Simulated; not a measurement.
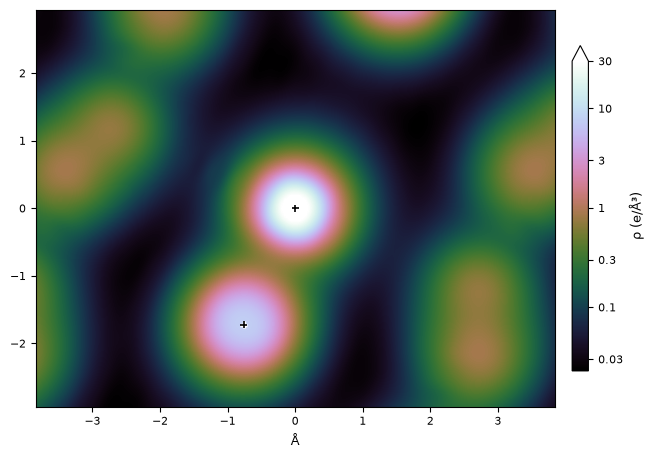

The valence charge density (pseudo) on a plane through atoms (crosses mark nuclei in the plane).

Method: DFT PBE+D3(BJ), scalar-relativistic, plane waves, PAW.

Candidates:
A. ZnO, a = 3.27 Å, b = 3.27 Å, c = 6.17 Å, α = 90.00°, β = 90.00°, γ = 120.00°. Space group P6₃/mmc; a cell that goes back to a database of computed crystals (as listed there, or changed since), not necessarily the ambient phase.
B. C, a = 2.47 Å, b = 4.27 Å, c = 6.78 Å, α = 90.00°, β = 90.00°, γ = 90.00°. Space group Fmmm.

Which candidate gave the map?

Candidate A: ZnO on the (111) plane of the conventional cell, which holds Zn and O. Zn–O (1.89 Å): ρ is about 0.74 e/Å³ halfway.

Run times: of two timed runs behind this (inputs of 2 to 4 atoms), the shorter needed 2.1 s of wall time and the longer 34 s, on one thread of AMD EPYC 9R45 (Zen 5) or Arm Neoverse V2. The hosts were shared, and the program was a development build.
